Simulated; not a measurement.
# Single-point calculation of SrTiO₃

SrTiO₃ (I4/mcm, 10 atoms in the cell), computed with DFT PBEsol, scalar-relativistic, plane waves, PAW, spin-polarised.

The structure derives from an entry of the Crystallography Open Database. Figures and captions count atoms from 1; the log counts them from 0 in places.

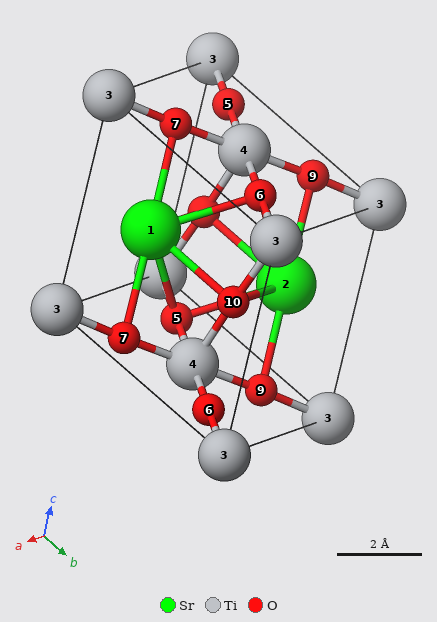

Figure 1. The structure (ball-and-stick view of the cell of the calculation, seen slightly off an axis; atoms are numbered from 1 in the order of the input). An atom can appear more than once, as a periodic image.

**Summary**

```csv
quantity,value
outcome,converged
space group (tolerance 0.01 Å),I4/mcm (140)
electrons treated,80
free energy,−15314.4856 eV
Fermi energy,10.856 eV
gap on the k-point mesh,1.85 eV
net moment of the cell,0.00 μB
integrated absolute moment,0.00 μB
pressure,−0.89 GPa
largest force (length of the vector),0.014 eV/Å
hardware,"4 threads of Intel Xeon (Granite Rapids), 32 GiB of memory available, shared host"
wall time,5.3 s (CPU time 20 s)
peak memory,0.69 GiB
```

**Remarks**

Warnings of the run: starting moments were lost or changed.

**Input file**
```yaml
crystal:
  lattice:
    - [-2.7555, 2.7555, 3.898]
    - [2.7555, -2.7555, 3.898]
    - [2.7555, 2.7555, -3.898]
  atoms:
    - { symbol: Sr, position: [0.75, 0.25, 0.5] }
    - { symbol: Sr, position: [0.25, 0.75, 0.5] }
    - { symbol: Ti, position: [0.0, 0.0, 0.0], spin: 1.0 }
    - { symbol: Ti, position: [0.5, 0.5, 0.0], spin: 1.0 }
    - { symbol: O, position: [0.25, 0.25, 0.0] }
    - { symbol: O, position: [0.75, 0.75, 0.0] }
    - { symbol: O, position: [0.7451, 0.2451, 0.9902] }
    - { symbol: O, position: [0.2451, 0.2549, 0.5] }
    - { symbol: O, position: [0.2549, 0.7549, 0.0098] }
    - { symbol: O, position: [0.7549, 0.7451, 0.5] }
basis:
  ecutwfc: 420
kpoints:
  mp_grid: { grid: [6, 6, 6] }
hamiltonian:
  xc: pbesol
scf:
  occupations: { method: gaussian, width: 0.1 }
  lower_state_search: "off"
output:
  forces: true
  stress: true
  eigenvalues: true
  populations: true
magnetization:
  spin_polarized: true
```

Launched with:
```bash
dft run input.yaml --threads 4 --pin off --max-ram 10240MiB --backend cpu --events-out ev --progress --plain --runs-dir out
```

**The program's output**
```
Engine: dft, x86_64-unknown-linux-gnu
Pseudopotentials: kind: paw
Pseudopotential: Sr, paw, valence charge 10, recommended cutoff 420 eV (normal), Sr.paw
Pseudopotential: Ti, paw, valence charge 12, recommended cutoff 420 eV (normal), Ti.paw
Pseudopotential: O, paw, valence charge 6, recommended cutoff 420 eV (normal), O.paw
Functional definition: PBEsol
  exchange = pbesol_x
  correlation = pbesol_c
Crystal: 10 atoms, lattice volume = 118.387 Å³
Basis set: ecut = 420 eV, 2277 PW (Γ), exchange–correlation on 80×80×80 points (8 copies of the dense FFT grid, shifted against one another)
Bands: 51, of which v1, the nominal top of the filled ones, is band 40 counted from 1 (39 counted from 0)
Symmetry: 16 space group operations
Space group: I4/mcm (ITA 140), of the structure as read, at distance tolerance 4.9e-5 Å
Magnetic group: BNS 140.541 (UNI 1201), of the structure as read, at distance tolerance 4.9e-5 Å
k-points: 30 of 216
Non-local potential: Sr, projectors of the file, l = 0: 3, l = 1: 2, l = 2: 2
Non-local potential: Ti, projectors of the file, l = 0: 3, l = 1: 2, l = 2: 3, l = 3: 1
Non-local potential: O, projectors of the file, l = 0: 2, l = 1: 2, l = 2: 1
PAW form: soft (Blöchl's): semilocal exchange-correlation on the pseudo side does not see the compensation charge
PAW frozen core: Sr, regenerated for the run's functional, and the local potential with it (the file was generated under x = pbe(κ = 0.804, μ = 0.2195149727645171), c = pbe(β = 0.06672455060314922))
PAW frozen core: Ti, regenerated for the run's functional, and the local potential with it (the file was generated under x = pbe(κ = 0.804, μ = 0.2195149727645171), c = pbe(β = 0.06672455060314922))
PAW frozen core: O, regenerated for the run's functional, and the local potential with it (the file was generated under x = pbe(κ = 0.804, μ = 0.2195149727645171), c = pbe(β = 0.06672455060314922))
PAW one-centre angular grid: Sr, 110 points (default); XC on 64 Gauss nodes
PAW one-centre angular grid: Ti, 590 points (default); XC on 64 Gauss nodes
PAW one-centre angular grid: O, 110 points (default); XC on 64 Gauss nodes
Initial density: superposition of atomic densities (chi_scale 0.1, normalization cell, long waves kept (reshape's long-wave potential 0.00 eV rms))
Starting moments: Σ|m| = 2 μB on 2 of 10 sites
Initial wavefunctions: pseudopotential atomic-orbital guess
Functional: x = pbesol(κ = 0.804, μ = 0.12345679012345678), c = pbesol(β = 0.046)
SCF iter   1: F=—  HF=-15314.666204 eV  |F-HF|=—  |Δ(HF+E_count)|=         —  Δρ=4.78e-2 (↑4.78e-2 ↓3.58e-2)  dr2=2.76e0  dr2_m=1.17e0  M=0.000 μB ∫|m|=0.438 μB  β_m=0.30  ethr=3.10e-3  ⟨swp⟩=10.4  Hψ=15310  notcnv=0
preconditioner: auto → Resta (q_TF=auto, 2.556 Å⁻¹)  ε∞=5.2  [insulator: Δε(μ)=1.709 eV  Ē_g=12.928 eV  σ=0.100 eV  W_gap=1.00  n_scr=26 (ndim 8)  ℏωp=26.4 eV  f_vac=0.000  D(μ)=0.00/eV (n_scr^D=0)  ε∞_Penn≈5.2]
spin=Collinear: Resta preconditioning applied to the charge; magnetization (m = ρ↑ − ρ↓) channel mixes plain (no charge-response kernel on spin).
SCF iter   2: F=—  HF=-15314.523981 eV  |F-HF|=—  |Δ(HF+E_count)|=   1.42e-1  Δρ=3.28e-2 (↑3.28e-2 ↓2.69e-2)  dr2=1.36e0  dr2_m=6.13e-1  M=0.000 μB ∫|m|=0.358 μB  β_m=0.30  ethr=3.10e-3  ⟨swp⟩=2.2  Hψ=3982  notcnv=0  defer=234
SCF iter   3: F=—  HF=-15314.378199 eV  |F-HF|=—  |Δ(HF+E_count)|=   1.46e-1  Δρ=2.03e-2 (↑1.52e-2 ↓2.03e-2)  dr2=1.06e-1  dr2_m=3.16e-1  M=0.000 μB ∫|m|=0.307 μB  β_m=0.30  ethr=1.70e-3  ⟨swp⟩=3.0  Hψ=5857  notcnv=0  defer=238
SCF iter   4: F=—  HF=-15314.427735 eV  |F-HF|=—  |Δ(HF+E_count)|=   4.95e-2  Δρ=1.37e-2 (↑1.37e-2 ↓1.19e-2)  dr2=1.73e-2  dr2_m=1.73e-1  M=0.000 μB ∫|m|=0.233 μB  β_m=0.30  ethr=1.33e-4  ⟨swp⟩=2.0  Hψ=5584  notcnv=0  defer=238
SCF iter   5: F=—  HF=-15314.452359 eV  |F-HF|=—  |Δ(HF+E_count)|=   2.46e-2  Δρ=9.56e-3 (↑9.56e-3 ↓9.22e-3)  dr2=5.01e-3  dr2_m=9.33e-2  M=0.000 μB ∫|m|=0.187 μB  β_m=0.30  ethr=2.16e-5  ⟨swp⟩=1.5  Hψ=3522  notcnv=0  defer=238
SCF iter   6: F=—  HF=-15314.467794 eV  |F-HF|=—  |Δ(HF+E_count)|=   1.54e-2  Δρ=7.05e-3 (↑7.05e-3 ↓6.75e-3)  dr2=1.25e-3  dr2_m=5.11e-2  M=0.000 μB ∫|m|=0.149 μB  β_m=0.30  ethr=6.26e-6  ⟨swp⟩=2.5  Hψ=4448  notcnv=0  defer=238
SCF iter   7: F=—  HF=-15314.475765 eV  |F-HF|=—  |Δ(HF+E_count)|=   7.97e-3  Δρ=5.10e-3 (↑5.10e-3 ↓5.09e-3)  dr2=5.16e-5  dr2_m=2.82e-2  M=0.000 μB ∫|m|=0.119 μB  β_m=0.30  ethr=1.56e-6  ⟨swp⟩=2.0  Hψ=4875  notcnv=0  defer=238
Mixer restart at iter 7: flushing history
spin-set hold released at iteration 7 (site moments contracting): the magnetisation degrees of freedom join the quasi-Newton model from the next iteration; the mixer history was flushed
SCF iter   8: F=—  HF=-15314.479983 eV  |F-HF|=—  |Δ(HF+E_count)|=   4.22e-3  Δρ=3.81e-3 (↑3.81e-3 ↓3.79e-3)  dr2=3.19e-5  dr2_m=1.57e-2  M=0.000 μB ∫|m|=0.095 μB  β_m=0.65  ethr=6.45e-8  ⟨swp⟩=2.7  Hψ=5493  notcnv=0  defer=238
SCF iter   9: F=—  HF=-15314.485484 eV  |F-HF|=—  |Δ(HF+E_count)|=   5.50e-3  Δρ=3.49e-4 (↑3.09e-4 ↓3.49e-4)  dr2=3.92e-6  dr2_m=1.17e-4  M=0.000 μB ∫|m|=0.016 μB  β_m=0.82  ethr=3.98e-8  ⟨swp⟩=3.0  Hψ=6888  notcnv=0  defer=238
SCF iter  10: F=—  HF=-15314.485547 eV  |F-HF|=—  |Δ(HF+E_count)|=   6.27e-5  Δρ=1.53e-4 (↑1.53e-4 ↓6.83e-5)  dr2=1.28e-5  dr2_m=1.23e-5  M=0.000 μB ∫|m|=0.005 μB  β_m=0.91  ethr=4.90e-9  ⟨swp⟩=2.5  Hψ=5740  notcnv=0  defer=238
SCF iter  11: F=—  HF=-15314.485626 eV  |F-HF|=—  |Δ(HF+E_count)|=   7.96e-5  Δρ=1.39e-4 (↑1.04e-4 ↓1.39e-4)  dr2=6.78e-5  dr2_m=4.55e-7  M=0.000 μB ∫|m|=0.001 μB  β_m=0.91  ethr=4.90e-9  ⟨swp⟩=2.7  Hψ=5744  notcnv=0  defer=238
SCF iter  12: F=—  HF=-15314.485613 eV  |F-HF|=—  |Δ(HF+E_count)|=   1.29e-5  Δρ=5.24e-6 (↑5.24e-6 ↓2.86e-6)  dr2=1.04e-8  dr2_m=1.62e-8  M=0.000 μB ∫|m|=0.000 μB  β_m=0.96  ethr=4.90e-9  ⟨swp⟩=2.5  Hψ=5420  notcnv=0  defer=238
iter 13 did not close the SCF: its close was put off for a magnetic moment that had not settled (scf_convergence_deferred on its scf_iter line)
SCF iter  13: F=-15314.485613 eV  HF=-15314.485613 eV  |F-HF|=1.21e-9  |Δ(HF+E_count)|=   2.04e-8  Δρ=9.64e-7 (↑6.88e-7 ↓9.64e-7)  dr2=1.56e-9  dr2_m=1.25e-10  M=0.000 μB ∫|m|=0.000 μB  β_m=0.87  ethr=1.30e-11  ⟨swp⟩=11.5  Hψ=14083  notcnv=0
SCF iter  14: F=-15314.485613 eV  HF=-15314.485613 eV  |F-HF|=2.76e-10  |Δ(HF+E_count)|=  3.26e-10  Δρ=3.20e-7 (↑3.20e-7 ↓3.03e-7)  dr2=3.68e-10  dr2_m=1.71e-11  M=0.000 μB ∫|m|=0.000 μB  ethr=1.95e-12  ⟨swp⟩=1.0  Hψ=8505  notcnv=0
WARN: the starting moments were not kept: the SCF closed with an absolute magnetisation of 5.5e-6 μB, where they sum to 2 μB in size (2 sites). That is at most 0.1 of that sum. Measured as dr2_m measures the in/out step, that magnetisation stands 2.8e-12 eV from none, at or under the dr2_threshold of 1.0e-7 eV: it is no larger than a step whose dr2_m would equal this threshold. The system may hold no moment; this SCF shows only that its start led to no more than that. To try another start: raise the starting moments (crystal.atoms[].spin, magnetization.per_species, magnetization.initial_magnetization, or on a non-collinear deck that types none of these the spinor_matrix: blocks that start its atoms; where the total moment is fixed, keep their sum and leave initial_magnetization as it is; typed ones take the place of any that the run laid by itself, positive ones on a crystal's lanthanoids without a Hubbard term where scf.initial_density.shell_occupations: [] is typed) or, if the notice of its spin-set hold's release reads "site moments contracting" or "site moments show no strong build", lengthen the hold (scf.mixing.spin_hold: { on: { confirm: 4 } }). Each may lead to a state that holds a moment. A second SCF, from the converged charge density, with the starting moments and any scf.initial_density.shell_occupations laid on it anew, would have followed, and was not run: the deck does not ask for one (magnetization.retry_lost_moments is false, the default). To let it run, set magnetization.retry_lost_moments: true and run the deck again, where that key's refused combinations let it; where memory then withholds it, that run's warning says so.
SCF 1 converged in 14 iterations: F = -15314.485613 eV  dr2 = 3.68e-10
  greatest PAW one-centre occupation: 0.999 electrons in one spin orbital (limit 2), on the Ti atom at site 3 (counted from 0), in its partial waves of l = 0
```

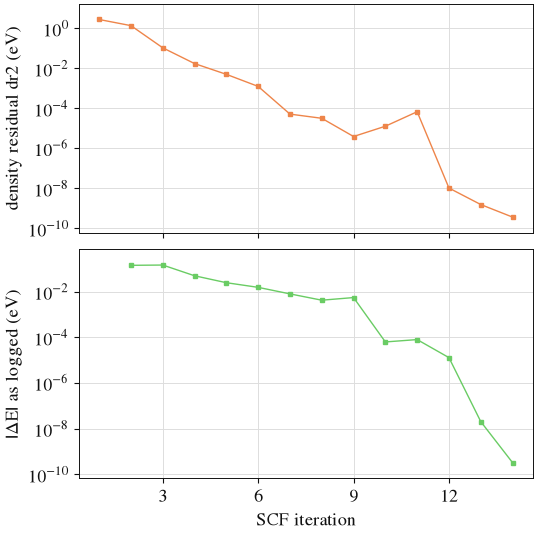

Figure 2. Convergence of the self-consistent field: density residual dr2 and size of the energy change against the SCF iteration. The residual falls unevenly and jumps up by a factor of two or more 2 times on the way down.

```
SCF converged after 14 iterations
Magnetization: 0.0000 μB (40.0000 up, 40.0000 down)
Absolute magnetization: 0.0000 μB (∫|ρ↑−ρ↓|, with the PAW one-centre terms)
Spin contamination: 0.0000 ħ² per cell (⟨S²⟩ above its minimum at these occupations)
Per-site moments (μB) at R_I (Å): [(3.051904274555402e-9, 1.1257268635944753), (3.051904292304019e-9, 1.125726863594475), (-5.945508167410823e-7, 0.803882868765419), (-5.94550816776155e-7, 0.8038828687654189), (3.3204492978142933e-7, 0.8039625), (3.3204492971259065e-7, 0.8039624999999999), (3.524846698701264e-7, 0.8038828687654189), (3.5248466990481736e-7, 0.803882868765419), (3.524846698087566e-7, 0.8038828687654189), (3.52484669827382e-7, 0.803882868765419)]
Free energy (F): -15314.485613 eV
Harris-Foulkes:  -15314.485613 eV  (|F-HF|=2.76e-10)
Internal energy: -15314.485613 eV  (E = F + TS)
E sigma→0 (E₀):  -15314.485613 eV
Fermi energy:    10.855687 eV
--- Per-component energies (eV) ---
  E_band       = -409.589349
  E_kinetic    = 2091.274113
  E_local      = -4745.273160  (includes V_loc(G=0)·N_el)
  E_nonlocal   = 702.913776
  E_hartree    = 1654.307221
  E_xc         = -981.764398
  E_vxc        = -1137.662383  (∫ρ·V_xc dr)
  E_paw        = -8242.253888  (= ΣΔE_a)
  E_vpaw       = -629.470847  (= ΣTr[D̂ρ^β])
  E_aug_tail   = 0.015171  (compensation charges beyond the density's cutoff)
  E_ewald      = -5794.463639
  E_core_change = 0.759191  (= ΣΔE_core)
  E_smearing   = -0.000000  (= −TS)
  E_closure    = -0.000000  (closes the sum)
  Σ components = -15314.485613   (vs F -15314.485613, Δ=0.00e0)
--- Forces (eV/Å), atoms counted from 1 ---
  atom   1  Sr     0.00000000     0.00000000     0.00000000
  atom   2  Sr     0.00000000     0.00000000     0.00000000
  atom   3  Ti    -0.00000000     0.00000000     0.00000000
  atom   4  Ti    -0.00000000    -0.00000000     0.00000000
  atom   5  O     -0.00000000     0.00000000     0.00000000
  atom   6  O     -0.00000000     0.00000000     0.00000000
  atom   7  O     -0.00991067    -0.00991067     0.00000000
  atom   8  O      0.00991067    -0.00991067     0.00000000
  atom   9  O      0.00991067     0.00991067     0.00000000
  atom  10  O     -0.00991067     0.00991067    -0.00000000
  max |Σ_I F_I| component: 6.94e-18 eV/Å
--- Stress (GPa, compression-positive) ---
       -0.883065       0.000000       0.000000
        0.000000      -0.883065      -0.000000
        0.000000       0.000000      -0.896260
  P = ⅓ Tr σ = -0.8875 GPa (-8.875 kbar)
--- Band table (eV; the first three rows and the last of 60) ---
  k-point 0 ↑: bands = ["-46.1703", "-46.1661", "-22.6215", "-22.6211", "-22.6211", "-22.6210", "-22.5560", "-22.5535", "-22.5534", "-22.5534", "-7.4358", "-6.4328", "-6.4264", "-6.0455", "-6.0455", "-6.0440", "-4.9340", "-4.9340", "-4.9252", "-4.6479", "-4.6458", "-4.6458", "5.2441", "5.7305", "5.7319", "6.1532", "6.1547", "6.1547", "7.0874", "7.0885", "7.0885", "8.7341", "8.7364", "8.7364", "9.5905", "9.5906", "9.5906", "9.9258", "9.9320", "9.9320", "11.7804", "11.7804", "11.7812", "14.3247", "14.3562", "14.4672", "14.4672", "14.4988", "15.2541", "15.2712", "16.0215"]
  k-point 1 ↑: bands = ["-46.1699", "-46.1665", "-22.6579", "-22.6221", "-22.6221", "-22.6027", "-22.5609", "-22.5527", "-22.5526", "-22.5291", "-7.4532", "-6.4241", "-6.4163", "-6.2410", "-6.2139", "-6.2119", "-4.8390", "-4.7144", "-4.7075", "-4.6353", "-4.6335", "-4.4684", "5.3592", "5.7264", "5.9139", "6.1727", "6.2944", "6.2956", "6.7322", "7.0668", "7.0682", "8.3869", "8.3896", "8.4968", "8.8180", "9.4375", "9.4376", "9.6005", "9.6017", "9.9100", "11.8221", "12.3730", "12.3743", "14.2312", "14.2434", "14.3743", "14.4080", "15.0973", "15.7095", "15.7501", "16.6819"]
  k-point 2 ↑: bands = ["-46.1692", "-46.1672", "-22.7103", "-22.6242", "-22.6241", "-22.5707", "-22.5657", "-22.5510", "-22.5509", "-22.5008", "-7.5778", "-6.6045", "-6.4602", "-6.4535", "-6.3929", "-6.2259", "-4.6400", "-4.6099", "-4.6085", "-4.3736", "-4.3684", "-4.1743", "5.3710", "5.4352", "5.7171", "5.9726", "6.6860", "6.6875", "7.0415", "7.0418", "7.4261", "7.7823", "7.8051", "7.8076", "8.0796", "8.8525", "8.8559", "9.2693", "9.2693", "9.8666", "11.9092", "13.3332", "13.3340", "13.9088", "13.9128", "14.2921", "14.3750", "16.1373", "16.1627", "16.7186", "16.7460"]
  k-point 29 ↓: bands = ["-46.1689", "-46.1675", "-22.7331", "-22.6252", "-22.6252", "-22.5756", "-22.5501", "-22.5501", "-22.5471", "-22.4898", "-7.6623", "-6.7733", "-6.5479", "-6.5479", "-6.3847", "-6.0795", "-4.5975", "-4.5975", "-4.5349", "-4.2272", "-4.2272", "-4.0461", "5.1953", "5.3617", "5.5723", "5.7120", "7.0177", "7.0177", "7.0519", "7.0519", "7.4037", "7.5376", "7.5376", "7.9020", "8.2068", "8.3486", "8.3486", "9.2087", "9.2087", "9.8439", "11.9562", "13.7514", "13.7514", "13.7980", "13.7980", "14.2085", "14.4000", "15.3387", "16.5767", "17.2097", "17.3199"]
--- Löwdin populations: 10 sites ---
  site symbol       q [e]    m [muB]
     0     Sr      8.2752     0.0000
     1     Sr      8.2752     0.0000
     2     Ti     10.8342    -0.0000
     3     Ti     10.8342    -0.0000
     4      O      6.8540     0.0000
     5      O      6.8540     0.0000
     6      O      6.8539     0.0000
     7      O      6.8539     0.0000
     8      O      6.8539     0.0000
     9      O      6.8539     0.0000
  spilling = 0.008222 (of n_electrons = 80.000000)
```

**File populations.tsv**
```
# site	symbol	l	j	q_up	q_dn
# orbitals = lowdin
# n_electrons = 80.000000
# spilling = 0.008222
0	Sr	0_4S	-	0.977635	0.977635
0	Sr	0_5S	-	0.172969	0.172969
0	Sr	1_4P	-	2.986975	2.986975
1	Sr	0_4S	-	0.977635	0.977635
1	Sr	0_5S	-	0.172969	0.172969
1	Sr	1_4P	-	2.986975	2.986975
2	Ti	0_3S	-	0.954568	0.954568
2	Ti	0_4S	-	0.250799	0.250799
2	Ti	1_3P	-	2.993639	2.993639
2	Ti	2_3D	-	1.218075	1.218076
3	Ti	0_3S	-	0.954568	0.954568
3	Ti	0_4S	-	0.250799	0.250799
3	Ti	1_3P	-	2.993639	2.993639
3	Ti	2_3D	-	1.218075	1.218076
4	O	0_2S	-	0.890971	0.890971
4	O	1_2P	-	2.536042	2.536042
5	O	0_2S	-	0.890971	0.890971
5	O	1_2P	-	2.536042	2.536042
6	O	0_2S	-	0.890962	0.890962
6	O	1_2P	-	2.535982	2.535982
7	O	0_2S	-	0.890962	0.890962
7	O	1_2P	-	2.535982	2.535982
8	O	0_2S	-	0.890962	0.890962
8	O	1_2P	-	2.535982	2.535982
9	O	0_2S	-	0.890962	0.890962
9	O	1_2P	-	2.535982	2.535982
```

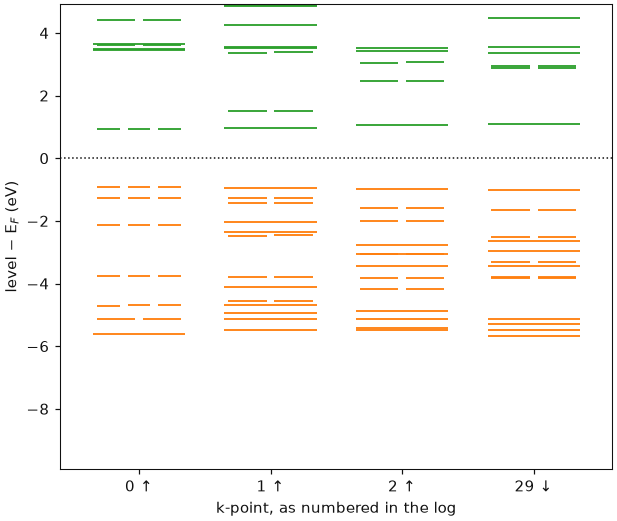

Figure 3. Kohn–Sham levels near the Fermi level (dotted) at the few k-points that the log prints; levels within 0.02 eV of each other stand side by side. Among these points the highest filled and lowest empty levels are 1.85 eV apart, which is the gap on the mesh.
